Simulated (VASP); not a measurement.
System: CsI.

```xyz
2
Lattice="4.5667 0.0000 0.0000 0.0000 4.5667 0.0000 0.0000 0.0000 4.5667" Properties=species:S:1:pos:R:3 pbc="T T T"
Cs    0.0000    0.0000    0.0000
I     2.2833    2.2833    2.2733
```

Space group P4mm.

The calculation used Kohn-Sham DFT of a periodic cell, PBE, VASP PAW PBE potentials, recommended in VASP 6.6.1.

**What can the converged valence pseudo-density and electron localisation function tell about the bonding?**

Cs–I (3.96 Å): ρ at the midpoint is about 0.06 e/Å³; the ELF is about 0.05 at the midpoint; a largely ionic contact.

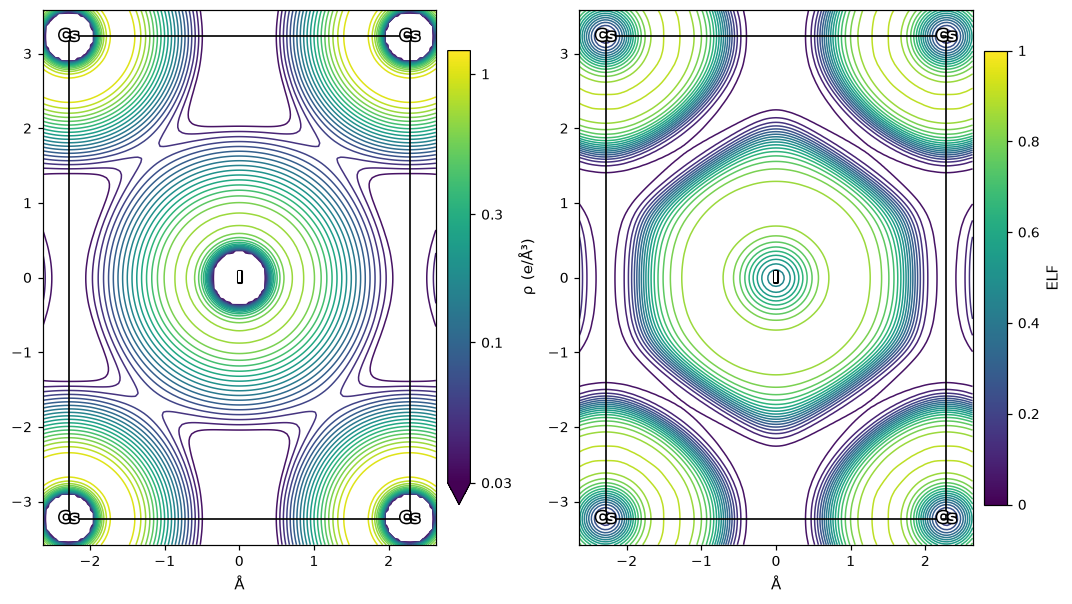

Computed valence pseudo-density and electron localisation function on the (011̄) plane of the standardised cell, in this order. 

Timing: the PBE single point behind this (2 atoms in its input) needed 21 s of wall time on one MPI rank of Intel Xeon 6975P-C (Granite Rapids). Command: `mpirun -np 1 vasp_std > vasp.out`. The host was shared, so the time is rough.
